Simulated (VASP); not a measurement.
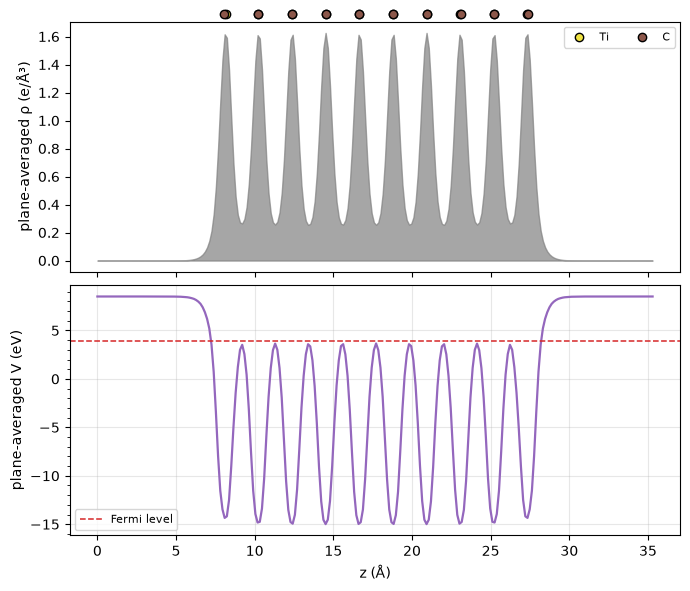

The picture shows: TiC (slab). Plane average of the electrostatic potential energy of an electron and of the valence pseudo-density across the slab. Circles mark the heights of the atoms.

Computed with VASP, Kohn-Sham DFT of a periodic cell, PBEsol, VASP PAW PBE potentials, recommended.

```
Ti C
1.0
     3.05371    0.00000    0.00000
     0.00000    3.05371    0.00000
     0.00000    0.00000   35.43370
Ti C
10 10
Direct
  0.50000 0.50000 0.23015
  0.00000 0.00000 0.28901
  0.50000 0.50000 0.34913
  0.00000 0.00000 0.40947
  0.50000 0.50000 0.46985
  0.00000 0.00000 0.53015
  0.50000 0.50000 0.59053
  0.00000 0.00000 0.65087
  0.50000 0.50000 0.71099
  0.00000 0.00000 0.76985
  0.00000 0.00000 0.22707
  0.50000 0.50000 0.28817
  0.00000 0.00000 0.34854
  0.50000 0.50000 0.40930
  0.00000 0.00000 0.46972
  0.50000 0.50000 0.53028
  0.00000 0.00000 0.59070
  0.50000 0.50000 0.65146
  0.00000 0.00000 0.71183
  0.50000 0.50000 0.77293
```

### How far above the Fermi level of the calculation is the vacuum level?

4.6 eV.

### What are the slab's thickness and the vacuum gap?

The outermost nuclei are 19.3 Å apart, in 10 atomic planes; the rest of the cell's height, 16.1 Å, is vacuum.

The VASP run behind this took 3.9 min (wall time) on 8 MPI ranks of Intel Xeon 6975P-C (Granite Rapids). The command was `mpirun -np 8 vasp_std > vasp.out`. The host was shared, so the time is rough.
